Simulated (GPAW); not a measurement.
# Nb (Im-3m) in GPAW: settings compared, part 2 of 2

GPAW 26.7.0. The steps go on from the part before.

## 4. Band structure, TPSS, spin-orbit coupling, no magnetisation

run.py reads:

```python
import numpy as np
from ase.dft.bandgap import bandgap
from ase.io import read, write
from ase.units import GPa
from gpaw import GPAW, PW
from gpaw.spinorbit import soc_eigenstates

atoms = read('POSCAR')

calc = GPAW(mode=PW(600),
            xc='MGGA_X_TPSS+MGGA_C_TPSS',
            kpts={'size': (11, 11, 11), 'gamma': True},
            occupations={'name': 'fermi-dirac', 'width': 0.05},
            nbands=15,
            convergence={'density': 1e-05, 'energy': 1e-05},
            eigensolver='davidson',
            maxiter=150,
            txt='gpaw.txt')
atoms.calc = calc
energy = atoms.get_potential_energy()
forces = atoms.get_forces()
stress = atoms.get_stress()
calc.write('gs.gpw')
write('result.traj', atoms)
print(f'Energy: {energy:.6f} eV')
print('Forces (eV/A):')
print(forces.round(4))
print('Stress (GPa):', (stress / GPa).round(3))
print('Fermi level:', round(calc.get_fermi_level(), 4), 'eV')
print(f'Gap: {bandgap(calc)[0]:.4f} eV, direct: {bandgap(calc, direct=True)[0]:.4f} eV')

path = atoms.cell.bandpath('GHNGPH,PN', npoints=100, eps=1e-4)
bs_calc = calc.fixed_density(kpts=path, symmetry='off', nbands=23,
                             convergence={'bands': 'CBM+6.0', 'eigenstates': 1e-6}, txt='bands.txt')
bs = bs_calc.band_structure()
bs.write('bs.json')
print(f'Gap on the path: {bandgap(bs_calc)[0]:.4f} eV')

soc = soc_eigenstates(bs_calc, theta=54.7, phi=45, ignore_xc_potential=True)
np.savetxt('soc_bands.dat', soc.eigenvalues(), fmt='%.4f')
mesh = soc_eigenstates('gs.gpw', theta=54.7, phi=45, ignore_xc_potential=True)
np.savetxt('soc_mesh.dat', mesh.eigenvalues(), fmt='%.4f')
print('Fermi level with spin-orbit coupling:', round(mesh.fermi_level, 4), 'eV')
```

POSCAR reads:

```
Nb
1.0
   -1.6639500000      1.6639500000      1.6639500000
    1.6639500000     -1.6639500000      1.6639500000
    1.6639500000      1.6639500000     -1.6639500000
Nb
1
Direct
    0.0000000000      0.0000000000      0.0000000000
```

Potentials or basis: GPAW PAW data sets (gpaw-data 1.2.1), pw.

Launch:

```sh
$ OMP_NUM_THREADS=1 python run.py
```

gpaw.txt:

```text
__  _  _
 | _ |_)|_||  |
 |__||  | ||/\| - 26.7.0

Input parameters:
  mode=PW(ecut=600.0),
  convergence={'density': 1e-05, 'energy': 1e-05},
  eigensolver=Davidson(niter=2),
  kpts=MonkhorstPack(size=(11, 11, 11), gamma=True),
  maxiter=150,
  nbands=15,
  occupations=Occupations(name='fermi-dirac', width=0.05),
  xc=XC(name='MGGA_X_TPSS+MGGA_C_TPSS')

Diagonalizing LCAO Hamiltonian
Converting LCAO to pw mode

       Nb

Atoms  # Å, Bohr magnetons
|   | symbol |        x |        y |        z |    initial magnetic moments |
|---|--------|----------|----------|----------|-----------------------------|
| 0 |     Nb | 0.000000 | 0.000000 | 0.000000 | ( 0.0000,  0.0000,  0.0000) |

Unit cell  # Å
| periodic |         x |         y |         z |  lengths |     angles |
|----------|-----------|-----------|-----------|----------|------------|
|      yes | -1.663950 |  1.663950 |  1.663950 | 2.882046 | 109.471221 |
|      yes |  1.663950 | -1.663950 |  1.663950 | 2.882046 | 109.471221 |
|      yes |  1.663950 |  1.663950 | -1.663950 | 2.882046 | 109.471221 |

Number of symmetries: 48
Symmetry operations  # r_c * U_cc + t_c -> r_c
|    | kind |            matrix            |
|----|------|------------------------------|
|  0 |  σ   |  1, 1, 1,  0, 0,-1,  0,-1, 0 |
|  1 |  C4  |  1, 1, 1,  0, 0,-1, -1, 0, 0 |
|  2 |  C2  |  1, 1, 1,  0,-1, 0,  0, 0,-1 |
|  3 |  S6  |  1, 1, 1,  0,-1, 0, -1, 0, 0 |
|  4 |  S6  |  1, 1, 1, -1, 0, 0,  0, 0,-1 |
|  5 |  C4  |  1, 1, 1, -1, 0, 0,  0,-1, 0 |
|  6 |  E   |  1, 0, 0,  0, 1, 0,  0, 0, 1 |
|  7 |  σ   |  1, 0, 0,  0, 1, 0, -1,-1,-1 |
[... 152 lines left out ...]
|iter:   2| |  -16.725783 | +1.61 | +0.02 |
|iter:   3| |  -17.698521 | -0.20 | -1.30 |
|iter:   4| |  -17.717847 | -1.76 | -1.43 |
|iter:   5| |  -17.731424 | -2.88 | -1.52 |
|iter:   6| |  -17.739679 | -3.00 | -1.78 |
|iter:   7| |  -17.740138 | -4.35 | -2.26 |
|iter:   8| |  -17.738980 | -4.50 | -2.36 |
|iter:   9| |  -17.738853 | -5.87 | -2.53 |
|iter:  10| |  -17.738616 | -5.79 | -2.57 |
|iter:  11| |  -17.738434 | -5.80 | -2.69 |
|iter:  12| |  -17.738224 | -5.22 | -2.83 |
|iter:  13| |  -17.738209 | -6.27 | -3.42 |
|iter:  14| |  -17.738209c| -8.41c| -4.98 |
|iter:  15| |  -17.738209c| -9.76c| -5.37c|

Converged in 15 steps
Energy contributions relative to reference atoms: (reference = -103906.147789)

Energy contributions:
  Kinetic:          -5.337254
  Coulomb:           0.162977
  Zero:              0.012636
  External:          0.000000
  Xc:              -12.569465
  Entropy:          -0.014207
  Spinorbit:         0.000000
  ----------------------------
  Free energy:     -17.745312
  Extrapolated:    -17.738209

dipole moment: (-6.095412, -6.095412, -6.095412)  # |e|*Ang

Fermi level: 10.991
Eigenvalues  # (at kpt = [0.000, 0.000, 0.000])
| band index |      eig [eV] | occ [0-2] |
|------------|---------------|-----------|
|          0 |       -44.020 |     2.000 |
|          1 |       -19.164 |     2.000 |
|          2 |       -19.164 |     2.000 |
|          3 |       -19.164 |     2.000 |
|          4 |         5.194 |     2.000 |
|          5 |        11.418 |     0.000 |
|          6 |        11.418 |     0.000 |
|          7 |        11.418 |     0.000 |
|          8 |        14.255 |     0.000 |
|          9 |        14.255 |     0.000 |
|         10 |        25.227 |     0.000 |
|         11 |        25.227 |     0.000 |
|         12 |        25.227 |     0.000 |
|        ... |               |           |
|         14 |        35.559 |     0.000 |

No gap
No difference between direct/indirect transitions

Forces  # eV/Ang
|        x |       y |       z |
|----------|---------|---------|
| -0.00000 | 0.00000 | 0.00000 |  # Nb   0

Stress tensor  # eV/Ang^3
|         x |         y |         z |
|-----------|-----------|-----------|
|  0.032782 | -0.000000 | -0.000000 |
| -0.000000 |  0.032782 |  0.000000 |
| -0.000000 |  0.000000 |  0.032782 |

# Writing to gs.gpw (mode='')
```

stdout:

```text
Energy: -17.738209 eV
Forces (eV/A):
[[-0.  0.  0.]]
Stress (GPa): [ 5.252  5.252  5.252  0.    -0.    -0.   ]
Fermi level: 10.9913 eV
Gap: 0.0000 eV, direct: 0.0000 eV
Gap on the path: 0.0000 eV
Fermi level with spin-orbit coupling: 10.9898 eV
```

bands.txt:

```text
Diagonalizing LCAO Hamiltonian
Converting LCAO to pw mode
convergence criteria:
- Maximum integral of absolute [eigenst]ate change: 1e-06 eV^2 / valence electron
maximum number of iterations: 150

SCF iterations
|iter     | |      energy | eigst |  dens |
|---------|-|-------------|-------|-------|
[... 106 lines left out ...]
         [ 0.15909091,  0.15909091,  0.34090909],
         [ 0.13636364,  0.13636364,  0.36363636],
         [ 0.11363636,  0.11363636,  0.38636364],
         [ 0.09090909,  0.09090909,  0.40909091],
         [ 0.06818182,  0.06818182,  0.43181818],
         [ 0.04545455,  0.04545455,  0.45454545],
         [ 0.02272727,  0.02272727,  0.47727273],
         [ 0.        ,  0.        ,  0.5       ]])),
  maxiter=150,
  nbands=23,
  occupations=Occupations(name='fermi-dirac', width=0.05),
  symmetry=Symmetry(point_group=False, time_reversal=False),
  xc=XC(name='MGGA_X_TPSS+MGGA_C_TPSS')
```

Wall time 97 s (1 thread of Arm Neoverse V1, shared host); peak memory 0.33 GiB.

What came out:

- Free energy: -17.7453 eV
- Pressure: -5.3 GPa
- Band gap along the path: none (metal or under the smearing width)

Levels at the corners of the path, in eV from the Fermi level:
| point | band 10 | band 11 | band 12 | band 13 | band 14 | band 15 |
| --- | --- | --- | --- | --- | --- | --- |
| Γ | -5.80 | 0.39 | 0.39 | 0.39 | 0.39 | 0.50 |
| H | -3.57 | -3.57 | -3.57 | 5.46 | 5.46 | 5.46 |
| N | -3.58 | -1.55 | -1.55 | 2.15 | 2.15 | 3.30 |
| Γ | -5.80 | 0.39 | 0.39 | 0.39 | 0.39 | 0.50 |
| P | -1.16 | -1.01 | -1.01 | -1.01 | -1.01 | 4.10 |
| H | -3.57 | -3.57 | -3.57 | 5.46 | 5.46 | 5.46 |
| P | -1.16 | -1.01 | -1.01 | -1.01 | -1.01 | 4.10 |
| N | -3.58 | -1.55 | -1.55 | 2.15 | 2.15 | 3.30 |

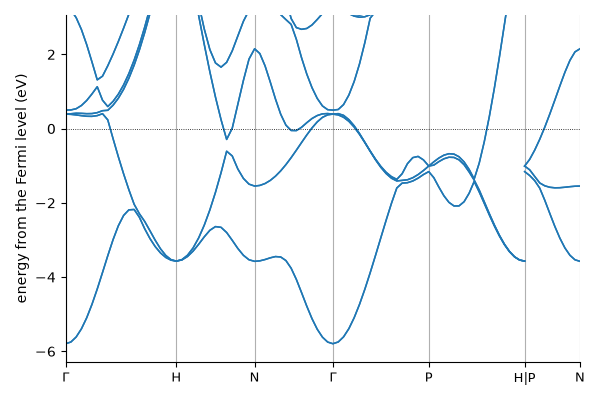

Bands along the path. Deeper bands lie below the picture.

Caveat: spin-orbit coupling was added after a scalar SCF, so levels and gaps hold it while energy, forces, pressure and moments don't; this program's spin-orbit splittings come out too wide for heavy elements; the PAW data sets were made with another functional, which shifts forces and pressure a little.

## 5. Summary

```csv
task,level,potentials or basis,spin,band path,band points,eigensolver,spin axis theta (degrees),spin axis phi (degrees),pressure (GPa)
band structure,LDA,"PAW data sets generated in the run's folder for this functional, pw",off,"GHNGPH,PN",100,-,-,-,-12.4
equation of state,r2SCAN,"GPAW PAW data sets (gpaw-data 1.2.1), pw",off,-,-,-,-,-,-
band structure,TPSS,"GPAW PAW data sets (gpaw-data 1.2.1), pw","SOC, no magnetisation","GHNGPH,PN",100,davidson,54.7,45,-5.3
```

Alike in all rows: cell as given; k mesh 11 × 11 × 11; cutoff (eV) 600; smearing fermi-dirac 0.05 eV.

Caveats: the PAW data sets were made with another functional, which shifts forces and pressure a little (some runs); the fit and the pressures disagree, or the minimum lies at the end of the range (some runs); spin-orbit coupling was added after a scalar SCF, so levels and gaps hold it while energy, forces, pressure and moments don't (some runs); this program's spin-orbit splittings come out too wide for heavy elements (some runs).

Total energies depend on the potentials used, so only differences within one code and one set of settings carry meaning.
